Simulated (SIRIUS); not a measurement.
System: Ti, space group P6_3/mmc (No. 194).

The given structure:
```xyz
2
Lattice="2.9500 0.0000 0.0000 -1.4750 2.5548 0.0000 0.0000 0.0000 4.6800" Properties=species:S:1:pos:R:3 pbc="T T T"
Ti    1.4750    0.8516    3.5100
Ti    0.0000    1.7032    1.1700
```

Computed with SIRIUS 7.12.0: all-electron LAPW DFT, no spin polarisation; energies at scaled volumes of the given cell, shape and fractions fixed, counted from the fit's minimum, third-order Birch-Murnaghan fit. Level: PBEsol.

k mesh 10×10×6; occupations Fermi–Dirac; smearing width 0.05 eV; potentials all electron FP LAPW; program settings basis apw+lo standard, gk cutoff 3.67 1/bohr, pw cutoff 20 1/bohr.

Describe the result: the energy against volume. The volume takes the values 16.58, 16.93, 17.28, 17.64, 17.99, 18.34, 18.69 Å³/atom.

A third-order Birch–Murnaghan fit gives V0 = 16.73 Å³/atom, B0 = 121 GPa and B′ = 3.9. The energy rises from 0.52 meV/atom at volume 16.58 Å³/atom to 72.51 meV/atom at 18.69 Å³/atom.

| volume (Å³/atom) | energy (meV/atom) |
| --- | --- |
| 16.58 | 0.52 |
| 16.93 | 0.91 |
| 17.28 | 6.54 |
| 17.64 | 17.02 |
| 17.99 | 31.71 |
| 18.34 | 50.39 |
| 18.69 | 72.51 |

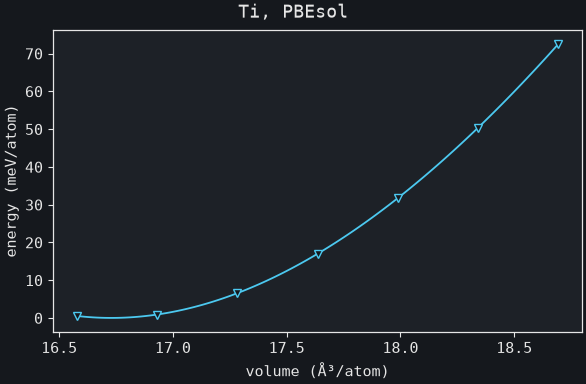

Limits of the calculation: the atomic fractions, and in a volume scan the shape, are frozen while scaling, which makes layered, chain and framework solids too stiff.

Run time: a run of the PBEsol equation of state behind this (2 atoms in its input) needed 4.9 min of wall time on one thread of Arm Neoverse V2. The host was shared with other jobs, which can slow a run.
